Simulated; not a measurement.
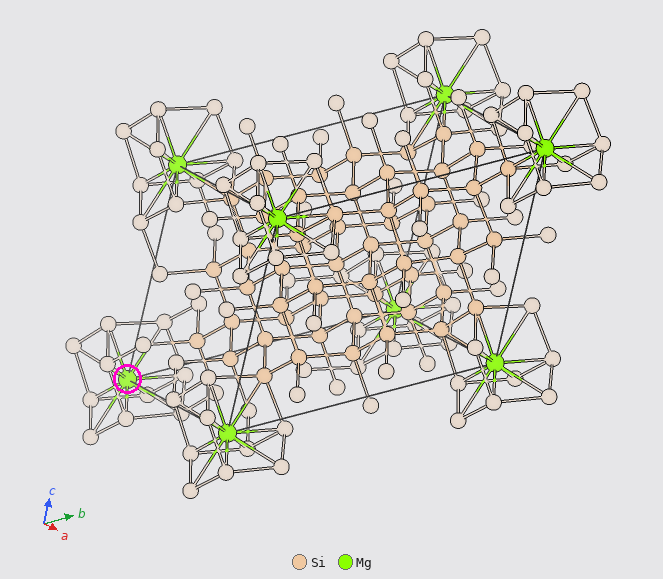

Ball-and-stick representation of a periodic structure, projected slightly off an axis. Atoms at the boundary of the simulation cell (the box) are drawn once for each face, edge or corner they touch. Bonds that leave the box are completed with the atoms at their other ends, in fainter colours.

Cell parameters: a = 11.60 Å, b = 11.60 Å, c = 11.60 Å, α = 60.00°, β = 60.00°, γ = 60.00°.

Treated as bonds: Mg–Si up to 3.28 Å, Si–Si up to 2.58 Å (cut-off distances).

The composition is MgSi₅₄.

Q: What is the topology of the bonding, in broad terms?

A: The bonds build a three-dimensional framework.

Q: What sits at the ringed site, and what is around it?

A: It is the only magnesium atom in the cell, bonded to ten Si at about 2.5 to 2.8 Å.

The structure was taken from a structure listed in the Materials Project, repeated into a supercell with a point defect put in. The atoms were relaxed in a fixed cell with DFT PBE, scalar-relativistic, plane waves, PAW.

Time and hardware: the PBE relaxation behind this (55 atoms in its input) needed 1.8 min of wall time on 8 threads of Intel Xeon at 2.5 GHz (Skylake/Cascade Lake), with a peak memory of 7.6 GiB. The host was shared, and the program was a development build.
